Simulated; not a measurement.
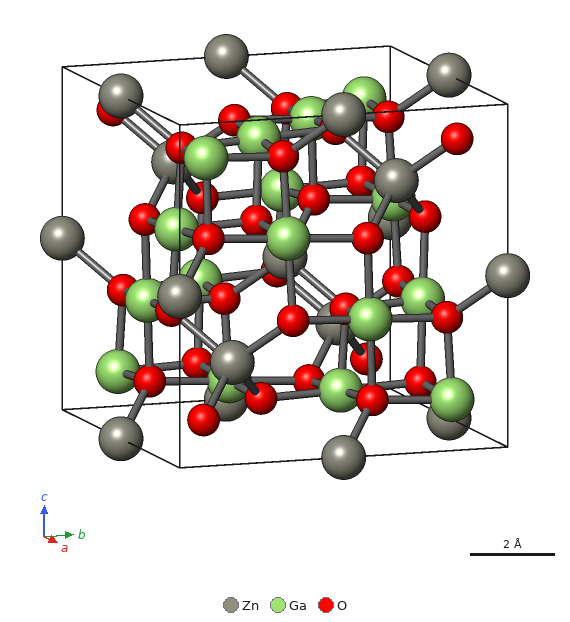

*The structure (ball-and-stick view of the cell 4 times as large as that of the calculation, set on its symmetry axes, seen slightly off an axis).*

Near neighbours in the crystal (not all of them lie inside the picture): Zn has 4 O at 1.97 Å; Ga has 6 O at 1.99 Å; O has 3 Ga at 1.99 Å and 1 Zn at 1.97 Å.

# Single-point calculation of ZnGa$_{2}$O$_{4}$

ZnGa$_{2}$O$_{4}$ (Fd-3m, 14 atoms in the cell), computed with DFT PBEsol, scalar-relativistic, plane waves, PAW, no spin polarisation.

The structure derives from a Materials Project entry.

## The input
```yaml
crystal:
  lattice:
    - [0.0, 4.1711888808, 4.1711888808]
    - [4.1711888808, 0.0, 4.1711888808]
    - [4.1711888808, 4.1711888808, 0.0]
  atoms:
    - { symbol: Zn, position: [0.5, 0.5, 0.5] }
    - { symbol: Zn, position: [0.75, 0.75, 0.75] }
    - { symbol: Ga, position: [0.125, 0.125, 0.625] }
    - { symbol: Ga, position: [0.125, 0.625, 0.125] }
    - { symbol: Ga, position: [0.625, 0.125, 0.125] }
    - { symbol: Ga, position: [0.125, 0.125, 0.125] }
    - { symbol: O, position: [0.88650551, 0.34048347, 0.88650551] }
    - { symbol: O, position: [0.36349449, 0.36349449, 0.90951653] }
    - { symbol: O, position: [0.36349449, 0.36349449, 0.36349449] }
    - { symbol: O, position: [0.90951653, 0.36349449, 0.36349449] }
    - { symbol: O, position: [0.88650551, 0.88650551, 0.88650551] }
    - { symbol: O, position: [0.34048347, 0.88650551, 0.88650551] }
    - { symbol: O, position: [0.36349449, 0.90951653, 0.36349449] }
    - { symbol: O, position: [0.88650551, 0.88650551, 0.34048347] }
basis:
  ecutwfc: 420
kpoints:
  mp_grid: { grid: [4, 4, 4] }
hamiltonian:
  xc: pbesol
scf:
  occupations: { method: gaussian, width: 0.1 }
output:
  forces: true
  stress: true
  eigenvalues: true
```

Launched with:
```bash
dft run input.yaml --threads 8 --pin off --max-ram 14336MiB --backend cpu --events-out ev --progress --plain --runs-dir out
```

## Output
```
Engine: dft, aarch64-unknown-linux-gnu
Pseudopotentials: kind: paw
Pseudopotential: Zn, paw, valence charge 12, recommended cutoff 420 eV (normal), Zn.paw
Pseudopotential: Ga, paw, valence charge 13, recommended cutoff 420 eV (normal), Ga.paw
Pseudopotential: O, paw, valence charge 6, recommended cutoff 420 eV (normal), O.paw
Functional definition: PBEsol
  exchange = pbesol_x
  correlation = pbesol_c
Crystal: 14 atoms, lattice volume = 145.148 Å³
Basis set: ecut = 420 eV, 2741 PW (Γ), exchange–correlation on 80×80×80 points (8 copies of the dense FFT grid, shifted against one another)
Bands: 76, of which v1, the nominal top of the filled ones, is band 62 counted from 1 (61 counted from 0)
Symmetry: 48 space group operations
Space group: Fd-3m (ITA 227), of the structure as read, at distance tolerance 5.3e-5 Å
k-points: 8 of 64
Non-local potential: Zn, projectors of the file, l = 0: 2, l = 1: 2, l = 2: 3, l = 3: 1
Non-local potential: Ga, projectors of the file, l = 0: 2, l = 1: 2, l = 2: 3, l = 3: 1
Non-local potential: O, projectors of the file, l = 0: 2, l = 1: 2, l = 2: 1
PAW form: soft (Blöchl's): semilocal exchange-correlation on the pseudo side does not see the compensation charge
PAW frozen core: Zn, regenerated for the run's functional, and the local potential with it (the file was generated under x = pbe(κ = 0.804, μ = 0.2195149727645171), c = pbe(β = 0.06672455060314922))
PAW frozen core: Ga, regenerated for the run's functional, and the local potential with it (the file was generated under x = pbe(κ = 0.804, μ = 0.2195149727645171), c = pbe(β = 0.06672455060314922))
PAW frozen core: O, regenerated for the run's functional, and the local potential with it (the file was generated under x = pbe(κ = 0.804, μ = 0.2195149727645171), c = pbe(β = 0.06672455060314922))
PAW one-centre angular grid: Zn, 590 points (default); XC on 64 Gauss nodes
PAW one-centre angular grid: Ga, 590 points (default); XC on 64 Gauss nodes
PAW one-centre angular grid: O, 110 points (default); XC on 64 Gauss nodes
Initial density: superposition of atomic densities (neutral atoms: chi_scale 0, normalization atom), corrected by the library's trained network
Initial wavefunctions: pseudopotential atomic-orbital guess
Functional: x = pbesol(κ = 0.804, μ = 0.12345679012345678), c = pbesol(β = 0.046)
SCF iter   1: F=—  HF=-26027.019248 eV  |F-HF|=—  |Δ(HF+E_count)|=         —  Δρ=1.72e-2  dr2=3.29e-1  ethr=1.77e-3  ⟨swp⟩=6.2  Hψ=2262  notcnv=0  defer=7
preconditioner: auto → Resta (q_TF=auto, 2.658 Å⁻¹)  ε∞=5.3  [insulator: Δε(μ)=2.367 eV  Ē_g=16.487 eV  σ=0.100 eV  W_gap=1.00  n_scr=58 (ndim 8)  ℏωp=34.3 eV  f_vac=0.026  D(μ)=0.00/eV (n_scr^D=0)  ε∞_Penn≈5.3]
SCF iter   2: F=—  HF=-26026.923536 eV  |F-HF|=—  |Δ(HF+E_count)|=   9.57e-2  Δρ=2.22e-3  dr2=3.91e-3  ethr=2.65e-4  ⟨swp⟩=2.0  Hψ=997  notcnv=0  defer=51
SCF iter   3: F=—  HF=-26026.923404 eV  |F-HF|=—  |Δ(HF+E_count)|=   1.32e-4  Δρ=1.21e-3  dr2=1.33e-3  ethr=3.15e-6  ⟨swp⟩=2.0  Hψ=748  notcnv=0  defer=19
automatic band count: iteration 3 solves 72 bands in place of 76: the levels show a gap, and the empty bands left out lie too high to hold charge; the band table lists the bands solved (type scf.n_extra_bands for more)
SCF iter   4: F=—  HF=-26026.923570 eV  |F-HF|=—  |Δ(HF+E_count)|=   1.66e-4  Δρ=4.90e-4  dr2=2.21e-4  ethr=1.07e-6  ⟨swp⟩=2.0  Hψ=960  notcnv=0  defer=19
SCF iter   5: F=—  HF=-26026.923483 eV  |F-HF|=—  |Δ(HF+E_count)|=   8.64e-5  Δρ=1.18e-4  dr2=2.31e-5  ethr=1.78e-7  ⟨swp⟩=2.0  Hψ=989  notcnv=0  defer=19
SCF iter   6: F=—  HF=-26026.923499 eV  |F-HF|=—  |Δ(HF+E_count)|=   1.56e-5  Δρ=1.18e-4  dr2=1.12e-5  ethr=1.86e-8  ⟨swp⟩=2.0  Hψ=989  notcnv=0  defer=19
SCF iter   7: F=—  HF=-26026.923497 eV  |F-HF|=—  |Δ(HF+E_count)|=   2.09e-6  Δρ=1.27e-5  dr2=1.39e-7  ethr=9.01e-9  ⟨swp⟩=2.0  Hψ=989  notcnv=0  defer=19
SCF iter   8: F=-26026.923497 eV  HF=-26026.923497 eV  |F-HF|=2.02e-8  |Δ(HF+E_count)|=   2.57e-7  Δρ=5.02e-6  dr2=3.38e-8  ethr=8.06e-11  ⟨swp⟩=9.0  Hψ=2312  notcnv=0
SCF 1 converged in 8 iterations: F = -26026.923497 eV  dr2 = 3.38e-8
  greatest PAW one-centre occupation: 0.998 electrons in one spin orbital (limit 2), on the Ga atom at site 4 (counted from 0), in its partial waves of l = 2
```

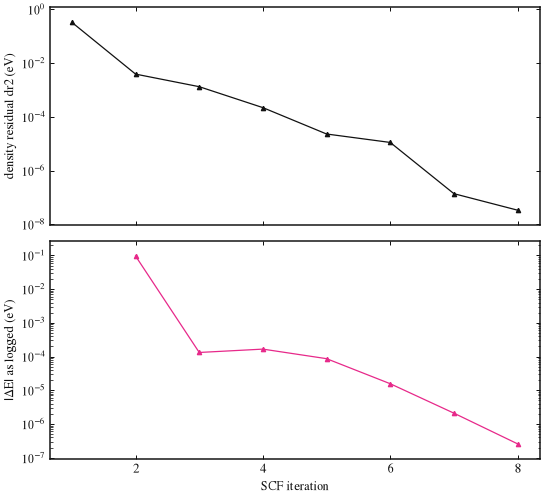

*Convergence of the self-consistent field: density residual dr2 and size of the energy change against the SCF iteration.*

The residual falls at every step.

```
SCF converged after 8 iterations
Free energy (F): -26026.923497 eV
Harris-Foulkes:  -26026.923497 eV  (|F-HF|=2.02e-8)
Internal energy: -26026.923497 eV  (E = F + TS)
E sigma→0 (E₀):  -26026.923497 eV
Fermi energy:    9.343595 eV
--- Per-component energies (eV) ---
  E_band       = 35.459203
  E_kinetic    = 2130.473970
  E_local      = -12924.335550  (includes V_loc(G=0)·N_el)
  E_nonlocal   = 3367.398881
  E_hartree    = 5673.107730
  E_xc         = -1121.067391
  E_vxc        = -1078.199273  (∫ρ·V_xc dr)
  E_paw        = -12648.004684  (= ΣΔE_a)
  E_vpaw       = -2806.125180  (= ΣTr[D̂ρ^β])
  E_aug_tail   = 0.018964  (compensation charges beyond the density's cutoff)
  E_ewald      = -10509.844340
  E_core_change = 5.328924  (= ΣΔE_core)
  E_smearing   = -0.000000  (= −TS)
  E_closure    = 0.000000  (closes the sum)
  Σ components = -26026.923497   (vs F -26026.923497, Δ=0.00e0)
--- Forces (eV/Å), atoms counted from 1 ---
  atom   1  Zn    -0.00000000    -0.00000000     0.00000000
  atom   2  Zn     0.00000000    -0.00000000     0.00000000
  atom   3  Ga     0.00000000     0.00000000     0.00000000
  atom   4  Ga     0.00000000    -0.00000000     0.00000000
  atom   5  Ga     0.00000000    -0.00000000     0.00000000
  atom   6  Ga     0.00000000     0.00000000     0.00000000
  atom   7  O      0.04108104    -0.04108104     0.04108104
  atom   8  O     -0.04108104    -0.04108104     0.04108104
  atom   9  O      0.04108104     0.04108104     0.04108104
  atom  10  O      0.04108104    -0.04108104    -0.04108104
  atom  11  O     -0.04108104    -0.04108104    -0.04108104
  atom  12  O     -0.04108104     0.04108104     0.04108104
  atom  13  O     -0.04108104     0.04108104    -0.04108104
  atom  14  O      0.04108104     0.04108104    -0.04108104
  max |Σ_I F_I| component: 6.94e-17 eV/Å
--- Stress (GPa, compression-positive) ---
       -0.080523      -0.000000      -0.000000
       -0.000000      -0.080523      -0.000000
        0.000000       0.000000      -0.080523
  P = ⅓ Tr σ = -0.0805 GPa (-0.805 kbar)
--- Band table (eV; the first three rows and the last of 8) ---
  k-point 0: bands = ["-10.5956", "-9.0894", "-8.9252", "-8.9252", "-8.9252", "-8.6742", "-8.6742", "-8.6742", "-4.5543", "-4.5032", "-4.5032", "-4.3264", "-4.3264", "-4.3264", "-4.3250", "-4.3250", "-4.3250", "-4.1994", "-4.1994", "-4.1277", "-4.1277", "-4.1277", "-4.0264", "-4.0264", "-4.0264", "-3.4409", "-3.4409", "-3.4409", "1.8852", "1.9307", "1.9307", "1.9307", "2.2409", "2.5939", "2.5939", "3.6844", "3.6844", "3.6844", "3.8331", "3.8331", "3.8331", "4.1715", "4.1715", "4.8675", "4.8675", "5.7435", "5.7435", "5.7435", "6.0459", "6.0459", "6.0459", "7.7787", "7.7787", "7.7936", "7.7936", "7.7936", "7.8213", "7.8213", "7.8213", "7.8956", "7.8956", "7.8956", "10.5895", "14.0805", "14.0805", "14.0805", "14.5054", "15.4961", "15.4961", "15.4961", "16.5064", "18.5076"]
  k-point 1: bands = ["-10.4318", "-9.2719", "-8.9198", "-8.9182", "-8.9182", "-8.7519", "-8.6902", "-8.6902", "-4.5012", "-4.4638", "-4.4638", "-4.3279", "-4.3103", "-4.2993", "-4.2993", "-4.2706", "-4.2706", "-4.1826", "-4.1826", "-4.1708", "-4.1300", "-4.1300", "-4.0594", "-4.0594", "-4.0264", "-3.5851", "-3.5851", "-3.4509", "2.0354", "2.0354", "2.0601", "2.1727", "2.4113", "2.9118", "2.9118", "3.7114", "3.7114", "3.8390", "3.8573", "3.8573", "4.0636", "4.1275", "4.1275", "4.8105", "4.8105", "5.3296", "5.5824", "5.5824", "6.0381", "6.0381", "6.1606", "6.7628", "7.2197", "7.2985", "7.2985", "7.5273", "7.5273", "7.6408", "7.8159", "7.8159", "7.9913", "7.9913", "11.7634", "14.4347", "14.6812", "14.6812", "14.8121", "15.4842", "16.2022", "16.2022", "16.9756", "18.2189"]
  k-point 2: bands = ["-10.1644", "-9.5846", "-8.9102", "-8.9102", "-8.8979", "-8.8162", "-8.7069", "-8.7069", "-4.4335", "-4.4335", "-4.4304", "-4.3293", "-4.2939", "-4.2480", "-4.2480", "-4.2364", "-4.2136", "-4.2136", "-4.1777", "-4.1777", "-4.1340", "-4.1340", "-4.0264", "-4.0258", "-4.0258", "-3.7975", "-3.7975", "-3.4603", "2.1516", "2.1516", "2.2019", "2.3148", "3.1317", "3.2923", "3.2923", "3.4060", "3.8921", "3.8921", "3.9029", "3.9029", "4.1735", "4.1735", "4.2536", "4.2536", "4.5495", "5.4224", "5.6750", "5.6750", "5.7171", "5.9892", "5.9892", "6.2693", "6.3041", "6.9582", "6.9582", "7.1863", "7.1863", "7.4615", "7.8024", "7.8024", "8.0253", "8.0253", "13.3836", "13.5932", "15.2138", "15.6278", "15.6278", "15.7076", "16.4702", "16.4702", "17.9666", "18.6880"]
  k-point 7: bands = ["-9.8186", "-9.8186", "-9.0532", "-9.0532", "-8.7800", "-8.7800", "-8.7322", "-8.7322", "-4.3634", "-4.3634", "-4.3428", "-4.3428", "-4.3318", "-4.3318", "-4.2284", "-4.2284", "-4.1928", "-4.1928", "-4.1757", "-4.1757", "-4.1410", "-4.1410", "-4.1047", "-4.1047", "-3.8828", "-3.8828", "-3.6772", "-3.6772", "2.3157", "2.3157", "2.3924", "2.3924", "3.2057", "3.2057", "3.6599", "3.6599", "3.7121", "3.7121", "4.0080", "4.0080", "4.5629", "4.5629", "4.6033", "4.6033", "4.8724", "4.8724", "5.0038", "5.0038", "5.2613", "5.2613", "6.3918", "6.3918", "6.6897", "6.6897", "6.9148", "6.9148", "7.1425", "7.1425", "7.4441", "7.4441", "7.8536", "7.8536", "14.6838", "14.6838", "14.7841", "14.7841", "16.1662", "16.1662", "17.2148", "17.2148", "18.1852", "18.1852"]
```

## Key numbers

```tsv
quantity	value
outcome	converged
space group (tolerance 0.01 Å)	Fd-3m (227)
electrons treated	124
free energy	−26026.9235 eV
Fermi energy	9.344 eV
gap on the k-point mesh	2.50 eV
pressure	−0.08 GPa
largest force (length of the vector)	0.071 eV/Å
hardware	8 threads of Arm Neoverse V1, 24 GiB of memory available, shared host
wall time	1.2 s (CPU time 7.8 s)
peak memory	0.72 GiB
```
